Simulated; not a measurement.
## Zn16Se15S: geometry relaxation (part 2 of 2)

Continued. System: Zn16Se15S (defect cell, 32 atoms in the cell). Method: DFT PBEsol, scalar-relativistic, plane waves, PAW, no spin polarisation; cutoff 420 eV, 2×2×2 k-mesh, Gaussian smearing of 0.02 eV. The structure derives from a Materials Project entry. It belongs to a series of runs on one base structure; here: S_Se, charge +0, atoms relaxed at the host's cell.

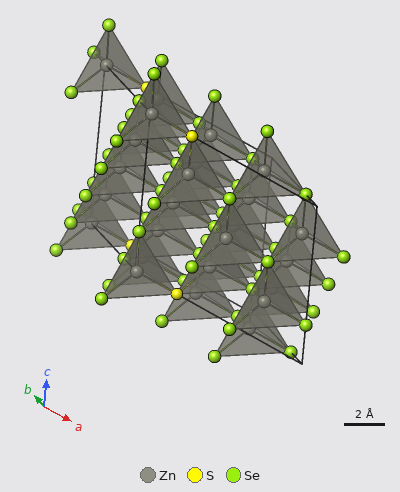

Figure 1. The geometry at step 3 of the log (polyhedral view of the cell of the calculation, seen slightly off an axis; polyhedra are completed across the faces of the cell).

Output, continued
```
  k-point 0: bands = ["-40.1777", "-40.1776", "-40.1776", "-40.1776", "-40.1776", "-40.1776", "-40.1776", "-40.1776", "-40.1776", "-40.1776", ... 53 levels left out ..., "-40.1684", "-40.1684", "-40.1684", "-40.1684", "-40.1683", "-40.1683", "-40.1683", "-40.1683", "-40.1683", "-40.1683", "-40.1683", "-40.1683", "-6.2667", "-6.2291", "-6.2291", "-6.2291", "-5.7348", "-5.6636", "-5.6636", "-5.6636", "-5.6525", "-5.6525", "-5.6517", "-5.6517", "-5.6517", "-5.6512", "-5.6512", "-5.6512", "0.1245",
      "0.1245", "0.1245", "0.2031", "0.2031", "0.2031", "0.2095", "0.2095", "0.2108", "0.2118", "0.2118", "0.2118", "0.2239", "0.2239", "0.2239", "0.2328", "0.2328", "0.2369", "0.2369", "0.2369", "0.2434", "0.2438", "0.2438", "0.2438", "0.3187", "0.3187", "0.3187", "0.3193", "0.3193", "0.3193", "0.3294", "0.3294", "0.3338", "0.3408", "0.3408", "0.3408", "0.4138", "0.4138", "0.4138", "0.4198", "0.4198",
      "0.4264", "0.4264", "0.4264", "0.4331", "0.4331", "0.4331", "0.4377", "0.5164", "0.5164", "0.5352", "0.5352", "0.5352", "0.5368", "0.5368", "0.5368", "0.5570", "0.5570", "0.5570", "0.5663", "0.5663", "0.5663", "0.5709", "0.5709", "0.5734", "0.5734", "0.5734", "0.5774", "0.6678", "0.6678", "0.6678", "0.6795", "0.6795", "0.6795", "0.6826", "0.6826", "0.6857", "0.6857", "0.6857", "0.6877", "1.9875",
      "1.9875", "1.9875", "2.0585", "2.0701", "2.0701", "2.0788", "2.0788", "2.0788", "2.0924", "2.0924", "2.0924", "3.6121", "3.6121", "3.6121", "3.6567", "4.1274", "4.1274", "4.1274", "4.2338", "4.2338", "4.2338", "4.2364", "4.2364", "4.2392", "4.2720", "4.2720", "4.2720", "4.9854", "4.9854", "4.9854", "5.1085", "5.1085", "5.1085", "5.1462", "5.1462", "5.1496", "5.1496", "5.1496", "5.1621", "6.1750",
      "6.1750", "6.1750", "6.2864", "6.2864", "6.2864", "6.2886", "6.2886", "9.3967", "9.4614", "9.4614", "9.4614", "10.3435", "10.3435", "10.3675", "10.3675", "10.3675", "10.4310", "10.4508", "10.4508", "10.4508", "10.4639", "10.4639", "10.4639", "12.1645", "12.1645", "12.1645", "12.2736", "12.2736", "12.2736", "12.2810", "12.2810", "12.3752", "12.3830", "12.3830", "12.3830", "13.0926", "13.0926", "13.0926", "13.1259", "13.1259",
      "13.1844", "13.1844", "13.1844", "13.2327", "13.2327", "13.2327", "13.2687", "14.1265", "14.1265", "14.1265", "14.1745"]
  k-point 1: bands = ["-40.1777", "-40.1776", "-40.1776", "-40.1776", "-40.1776", "-40.1776", "-40.1776", "-40.1776", "-40.1776", "-40.1776", ... 53 levels left out ..., "-40.1684", "-40.1684", "-40.1684", "-40.1683", "-40.1683", "-40.1683", "-40.1683", "-40.1683", "-40.1683", "-40.1683", "-40.1683", "-40.1683", "-6.4757", "-6.0522", "-6.0212", "-6.0212", "-6.0104", "-5.8203", "-5.7976", "-5.7976", "-5.7973", "-5.7000", "-5.6176", "-5.5912", "-5.5912", "-5.5857", "-5.5107", "-5.5037", "0.1035",
      "0.1186", "0.1186", "0.1478", "0.1853", "0.1897", "0.1922", "0.1922", "0.2152", "0.2152", "0.2202", "0.2411", "0.2411", "0.2435", "0.2444", "0.2480", "0.2497", "0.2497", "0.2607", "0.2612", "0.2612", "0.2671", "0.2695", "0.2703", "0.2711", "0.2711", "0.2795", "0.2853", "0.2853", "0.2921", "0.3134", "0.3259", "0.3259", "0.3275", "0.3675", "0.3675", "0.3847", "0.3900", "0.4321", "0.4321", "0.4686",
      "0.4850", "0.4850", "0.4852", "0.4860", "0.4860", "0.4968", "0.4992", "0.5114", "0.5114", "0.5119", "0.5157", "0.5176", "0.5286", "0.5286", "0.5287", "0.5367", "0.5384", "0.5456", "0.5478", "0.5478", "0.5513", "0.5610", "0.5610", "0.5616", "0.5666", "0.5730", "0.5730", "0.5761", "0.5845", "0.5998", "0.5998", "0.6028", "0.6069", "0.7405", "0.7408", "0.7408", "0.7453", "0.7834", "0.7877", "1.8572",
      "1.8572", "1.8597", "1.9274", "1.9447", "1.9447", "2.0411", "2.0733", "2.0733", "2.0873", "2.5336", "3.2639", "3.2879", "3.2879", "3.3044", "3.6340", "3.6340", "3.6393", "3.6946", "4.1747", "4.1747", "4.1779", "4.2365", "4.7130", "4.7130", "4.8321", "4.8805", "4.8805", "4.9555", "4.9661", "4.9661", "4.9738", "4.9954", "5.0006", "5.0403", "5.0403", "5.0712", "5.3897", "5.7276", "5.7472", "5.7472",
      "5.7946", "5.8386", "5.8386", "5.8570", "5.8820", "6.3031", "6.3031", "9.4237", "9.8281", "10.0284", "10.0973", "10.0973", "10.0980", "10.4171", "10.4586", "10.5121", "10.8435", "10.8435", "10.8836", "10.9034", "10.9927", "10.9927", "11.3359", "11.3535", "11.3660", "11.3660", "11.5313", "11.5313", "11.5325", "11.5384", "11.7338", "12.5930", "12.6457", "12.6457", "12.6924", "12.6962", "12.7261", "12.7261", "12.7625", "13.1736",
      "13.1736", "13.3094", "13.3317", "13.3656", "13.3656", "13.4155", "13.4183", "13.4183", "13.4348", "13.4744", "13.4903"]
--- Relaxed structure (4 steps of the walk, 4 accepted, 0 SCFs on fresh bases) ---
  F+E_penalty+E_count = -134764.22343701 eV   max|allowed force component| = 1.218e-2 eV/Å
  atoms:
    - { symbol: Zn, position: [0.24999999999999994, 0.7596162270204967, 0.0] }
    - { symbol: Zn, position: [0.5012285205883182, 0.7506518466124625, 0.7506518466124625] }
    - { symbol: Zn, position: [0.7494233260241443, 0.7487714794116818, 0.4994233260241442] }
    - { symbol: Zn, position: [0.009616227020496748, 0.0, 1.0] }
    - { symbol: Zn, position: [0.24999999999999994, 0.0, 0.7596162270204967] }
    - { symbol: Zn, position: [0.0006518466124625644, 0.7506518466124625, 0.25122852058831824] }
    - { symbol: Zn, position: [0.7505766739758557, 0.2493481533875374, 0.0] }
    - { symbol: Zn, position: [0.4993481533875374, -2.168404344971009e-19, 0.5005766739758557] }
    - { symbol: Zn, position: [0.7505766739758557, 0.0, 0.2493481533875374] }
    - { symbol: Zn, position: [0.0006518466124625644, 0.25122852058831824, 0.7506518466124625] }
    - { symbol: Zn, position: [0.4993481533875374, 0.5005766739758557, 1.0842021724855044e-19] }
    - { symbol: Zn, position: [0.24999999999999997, 0.24934815338753744, 0.5005766739758557] }
    - { symbol: Zn, position: [0.7494233260241443, 0.4994233260241442, 0.7487714794116818] }
    - { symbol: Zn, position: [0.49038377297950325, 0.24038377297950328, 0.24038377297950322] }
    - { symbol: Zn, position: [-0.0012285205883182952, 0.49942332602414413, 0.49942332602414413] }
    - { symbol: Zn, position: [0.25, 0.5005766739758557, 0.24934815338753744] }
    - { symbol: S, position: [0.24999999999999997, 0.0, 0.0] }
    - { symbol: Se, position: [0.49822555406993163, 0.0, 0.751002363982294] }
    - { symbol: Se, position: [0.75, 0.0, 0.5] }
    - { symbol: Se, position: [0.0010023639822940023, 0.24822555406993163, 0.0] }
    - { symbol: Se, position: [0.24999999999999994, 0.2482255540699317, 0.751002363982294] }
    - { symbol: Se, position: [0.0010023639822940023, 0.0, 0.24822555406993163] }
    - { symbol: Se, position: [0.75, 0.5, 0.0] }
    - { symbol: Se, position: [0.4989976360177061, 0.24899763601770603, 0.49722319008763766] }
    - { symbol: Se, position: [0.7472231900876377, 0.248997636017706, 0.248997636017706] }
    - { symbol: Se, position: [0.0017744459300683413, 0.5027768099123622, 0.7517744459300683] }
    - { symbol: Se, position: [0.49822555406993163, 0.751002363982294, 0.0] }
    - { symbol: Se, position: [0.25, 0.5, 0.5] }
    - { symbol: Se, position: [0.7527768099123623, 0.7517744459300683, 0.7517744459300683] }
    - { symbol: Se, position: [0.498997636017706, 0.49722319008763766, 0.24899763601770597] }
    - { symbol: Se, position: [0.0017744459300683413, 0.7517744459300683, 0.5027768099123622] }
    - { symbol: Se, position: [0.24999999999999994, 0.751002363982294, 0.2482255540699317] }
```

Trajectory as extended XYZ (Å, eV, eV/Å), 4 frames, from step=1 to step=4
```
32
Lattice="5.6332 -5.6332 5.6332 -5.6332 5.6332 5.6332 -5.6332 -5.6332 -5.6332" Properties=species:S:1:pos:R:3:forces:R:3 step=1 energy=-134764.11493
Zn   -2.8166    2.8166    5.6332   -0.3155   0.3155   0.3155
Zn   -5.6332   -2.8166    2.8166   -0.0076  -0.0012   0.0012
Zn   -2.8166   -2.8166    5.6332    0.0012  -0.0076  -0.0012
Zn   -5.6332   -5.6332   -5.6332    0.3155  -0.3155   0.3155
Zn   -2.8166   -5.6332   -2.8166   -0.3155  -0.3155  -0.3155
Zn   -5.6332    2.8166    2.8166   -0.0012  -0.0012   0.0076
Zn    2.8166   -2.8166    5.6332    0.0012  -0.0012  -0.0076
Zn    0.0000   -5.6332    0.0000   -0.0012   0.0076  -0.0012
Zn    2.8166   -5.6332    2.8166    0.0012   0.0076   0.0012
Zn   -5.6332   -2.8166   -2.8166   -0.0012  -0.0076   0.0012
Zn    0.0000    0.0000    5.6332   -0.0012   0.0012  -0.0076
Zn   -2.8166   -2.8166    0.0000    0.0076  -0.0012  -0.0012
Zn   -2.8166   -5.6332    2.8166    0.0012   0.0012   0.0076
Zn    0.0000   -2.8166    2.8166    0.3155   0.3155  -0.3155
Zn   -5.6332    0.0000    0.0000   -0.0076   0.0012  -0.0012
Zn   -2.8166    0.0000    2.8166    0.0076   0.0012   0.0012
S     1.4083   -1.4083    1.4083    0.0000   0.0000   0.0000
Se   -1.4083   -7.0416   -1.4083   -0.0242  -0.0090  -0.0242
Se    1.4083   -7.0416    1.4083    0.0000   0.0000   0.0000
Se   -1.4083    1.4083    1.4083    0.0242  -0.0242   0.0090
Se   -4.2249   -4.2249   -1.4083   -0.0090  -0.0242  -0.0242
Se   -1.4083   -1.4083   -1.4083    0.0242  -0.0090   0.0242
Se    1.4083   -1.4083    7.0416    0.0000   0.0000   0.0000
Se   -1.4083   -4.2249    1.4083    0.0242   0.0242  -0.0090
Se    1.4083   -4.2249    4.2249    0.0090   0.0242  -0.0242
Se   -7.0416   -1.4083   -1.4083   -0.0242   0.0090   0.0242
Se   -1.4083    1.4083    7.0416   -0.0242   0.0242   0.0090
Se   -4.2249   -1.4083    1.4083    0.0000   0.0000   0.0000
Se   -4.2249   -4.2249    4.2249    0.0090  -0.0242   0.0242
Se   -1.4083   -1.4083    4.2249    0.0242   0.0090  -0.0242
Se   -7.0416    1.4083    1.4083   -0.0242  -0.0242  -0.0090
Se   -4.2249    1.4083    4.2249   -0.0090   0.0242   0.0242
32
Lattice="5.6332 -5.6332 5.6332 -5.6332 5.6332 5.6332 -5.6332 -5.6332 -5.6332" Properties=species:S:1:pos:R:3:forces:R:3 step=2 energy=-134764.20468
Zn   -2.8480    2.8480    5.6646   -0.1472   0.1472   0.1472
Zn   -5.6301   -2.8215    2.8215   -0.0077  -0.0141   0.0141
Zn   -2.8117   -2.8135    5.6284    0.0141  -0.0077  -0.0141
Zn   -5.6019   -5.6646   -5.6019    0.1472  -0.1472   0.1472
Zn   -2.8480   -5.6646   -2.8480   -0.1472  -0.1472  -0.1472
Zn   -5.6381    2.8117    2.8135   -0.0141  -0.0141   0.0077
Zn    2.8215   -2.8215    5.6364    0.0141  -0.0141  -0.0077
Zn   -0.0049   -5.6364   -0.0049   -0.0141   0.0077  -0.0141
Zn    2.8215   -5.6364    2.8215    0.0141   0.0077   0.0141
Zn   -5.6381   -2.8135   -2.8117   -0.0141  -0.0077   0.0141
Zn   -0.0049    0.0049    5.6364   -0.0141   0.0141  -0.0077
Zn   -2.8198   -2.8215   -0.0049    0.0077  -0.0141  -0.0141
Zn   -2.8117   -5.6284    2.8135    0.0141   0.0141   0.0077
Zn    0.0314   -2.7852    2.7852    0.1472   0.1472  -0.1472
Zn   -5.6301    0.0049   -0.0049   -0.0077   0.0141  -0.0141
Zn   -2.8198    0.0049    2.8215    0.0077   0.0141   0.0141
S     1.4083   -1.4083    1.4083    0.0000   0.0000   0.0000
Se   -1.4203   -7.0426   -1.4203    0.0172   0.0078   0.0172
Se    1.4083   -7.0416    1.4083    0.0000   0.0000   0.0000
Se   -1.3963    1.3963    1.4094   -0.0172   0.0172  -0.0078
Se   -4.2260   -4.2369   -1.4203    0.0078   0.0172   0.0172
Se   -1.3963   -1.4094   -1.3963   -0.0172   0.0078  -0.0172
Se    1.4083   -1.4083    7.0416    0.0000   0.0000   0.0000
Se   -1.3963   -4.2129    1.4073   -0.0172  -0.0172   0.0078
Se    1.4094   -4.2129    4.2129   -0.0078  -0.0172   0.0172
Se   -7.0536   -1.4073   -1.3963    0.0172  -0.0078  -0.0172
Se   -1.4203    1.4203    7.0426    0.0172  -0.0172  -0.0078
Se   -4.2249   -1.4083    1.4083    0.0000   0.0000   0.0000
Se   -4.2239   -4.2369    4.2369   -0.0078   0.0172  -0.0172
Se   -1.3963   -1.4073    4.2129   -0.0172  -0.0078   0.0172
Se   -7.0536    1.3963    1.4073    0.0172   0.0172   0.0078
Se   -4.2260    1.4203    4.2369    0.0078  -0.0172  -0.0172
32
Lattice="5.6332 -5.6332 5.6332 -5.6332 5.6332 5.6332 -5.6332 -5.6332 -5.6332" Properties=species:S:1:pos:R:3:forces:R:3 step=3 energy=-134764.22344
Zn   -2.8708    2.8708    5.6874    0.0121  -0.0121  -0.0121
Zn   -5.6337   -2.8235    2.8235   -0.0073  -0.0039   0.0039
Zn   -2.8097   -2.8170    5.6263    0.0039  -0.0073  -0.0039
Zn   -5.5791   -5.6874   -5.5791   -0.0121   0.0121  -0.0121
Zn   -2.8708   -5.6874   -2.8708    0.0121   0.0121   0.0121
Zn   -5.6402    2.8097    2.8170   -0.0039  -0.0039   0.0073
Zn    2.8235   -2.8235    5.6328    0.0039  -0.0039  -0.0073
Zn   -0.0069   -5.6328   -0.0069   -0.0039   0.0073  -0.0039
Zn    2.8235   -5.6328    2.8235    0.0039   0.0073   0.0039
Zn   -5.6402   -2.8170   -2.8097   -0.0039  -0.0073   0.0039
Zn   -0.0069    0.0069    5.6328   -0.0039   0.0039  -0.0073
Zn   -2.8162   -2.8235   -0.0069    0.0073  -0.0039  -0.0039
Zn   -2.8097   -5.6263    2.8170    0.0039   0.0039   0.0073
Zn    0.0542   -2.7625    2.7625   -0.0121  -0.0121   0.0121
Zn   -5.6337    0.0069   -0.0069   -0.0073   0.0039  -0.0039
Zn   -2.8162    0.0069    2.8235    0.0073   0.0039   0.0039
S     1.4083   -1.4083    1.4083    0.0000   0.0000   0.0000
Se   -1.4240   -7.0372   -1.4240    0.0024  -0.0100   0.0024
Se    1.4083   -7.0416    1.4083    0.0000   0.0000   0.0000
Se   -1.3927    1.3927    1.4040   -0.0024   0.0024   0.0100
Se   -4.2206   -4.2406   -1.4240   -0.0100   0.0024   0.0024
Se   -1.3927   -1.4040   -1.3927   -0.0024  -0.0100  -0.0024
Se    1.4083   -1.4083    7.0416    0.0000   0.0000   0.0000
Se   -1.3927   -4.2093    1.4127   -0.0024  -0.0024  -0.0100
Se    1.4040   -4.2093    4.2093    0.0100  -0.0024   0.0024
Se   -7.0572   -1.4127   -1.3927    0.0024   0.0100  -0.0024
Se   -1.4240    1.4240    7.0372    0.0024  -0.0024   0.0100
Se   -4.2249   -1.4083    1.4083    0.0000   0.0000   0.0000
Se   -4.2293   -4.2406    4.2406    0.0100   0.0024  -0.0024
Se   -1.3927   -1.4127    4.2093   -0.0024   0.0100   0.0024
Se   -7.0572    1.3927    1.4127    0.0024   0.0024  -0.0100
Se   -4.2206    1.4240    4.2406   -0.0100  -0.0024  -0.0024
32
Lattice="5.6332 -5.6332 5.6332 -5.6332 5.6332 5.6332 -5.6332 -5.6332 -5.6332" Properties=species:S:1:pos:R:3:forces:R:3 step=4 energy=-134764.22344
Zn   -2.8708    2.8708    5.6874    0.0122  -0.0122  -0.0122
Zn   -5.6337   -2.8235    2.8235   -0.0073  -0.0039   0.0039
Zn   -2.8097   -2.8170    5.6263    0.0039  -0.0073  -0.0039
Zn   -5.5791   -5.6874   -5.5791   -0.0122   0.0122  -0.0122
Zn   -2.8708   -5.6874   -2.8708    0.0122   0.0122   0.0122
Zn   -5.6402    2.8097    2.8170   -0.0039  -0.0039   0.0073
Zn    2.8235   -2.8235    5.6328    0.0039  -0.0039  -0.0073
Zn   -0.0069   -5.6328   -0.0069   -0.0039   0.0073  -0.0039
Zn    2.8235   -5.6328    2.8235    0.0039   0.0073   0.0039
Zn   -5.6402   -2.8170   -2.8097   -0.0039  -0.0073   0.0039
Zn   -0.0069    0.0069    5.6328   -0.0039   0.0039  -0.0073
Zn   -2.8162   -2.8235   -0.0069    0.0073  -0.0039  -0.0039
Zn   -2.8097   -5.6263    2.8170    0.0039   0.0039   0.0073
Zn    0.0542   -2.7625    2.7625   -0.0122  -0.0122   0.0122
Zn   -5.6337    0.0069   -0.0069   -0.0073   0.0039  -0.0039
Zn   -2.8162    0.0069    2.8235    0.0073   0.0039   0.0039
S     1.4083   -1.4083    1.4083    0.0000   0.0000   0.0000
Se   -1.4240   -7.0372   -1.4240    0.0024  -0.0100   0.0024
Se    1.4083   -7.0416    1.4083    0.0000   0.0000   0.0000
Se   -1.3927    1.3927    1.4040   -0.0024   0.0024   0.0100
Se   -4.2206   -4.2406   -1.4240   -0.0100   0.0024   0.0024
Se   -1.3927   -1.4040   -1.3927   -0.0024  -0.0100  -0.0024
Se    1.4083   -1.4083    7.0416    0.0000   0.0000   0.0000
Se   -1.3927   -4.2093    1.4127   -0.0024  -0.0024  -0.0100
Se    1.4040   -4.2093    4.2093    0.0100  -0.0024   0.0024
Se   -7.0572   -1.4127   -1.3927    0.0024   0.0100  -0.0024
Se   -1.4240    1.4240    7.0372    0.0024  -0.0024   0.0100
Se   -4.2249   -1.4083    1.4083    0.0000   0.0000   0.0000
Se   -4.2293   -4.2406    4.2406    0.0100   0.0024  -0.0024
Se   -1.3927   -1.4127    4.2093   -0.0024   0.0100   0.0024
Se   -7.0572    1.3927    1.4127    0.0024   0.0024  -0.0100
Se   -4.2206    1.4240    4.2406   -0.0100  -0.0024  -0.0024
```

Run time: the PBEsol relaxation behind this (32 atoms in its input) took 41 s of wall time on 8 threads of Arm Neoverse V1, with a peak memory of 2.2 GiB. Launch command: `dft run input.yaml --threads 8 --pin off --max-ram 16384MiB --backend cpu --events-out ev --progress --plain --runs-dir out`. The machine was shared, so the time is rough. The program was a development build.
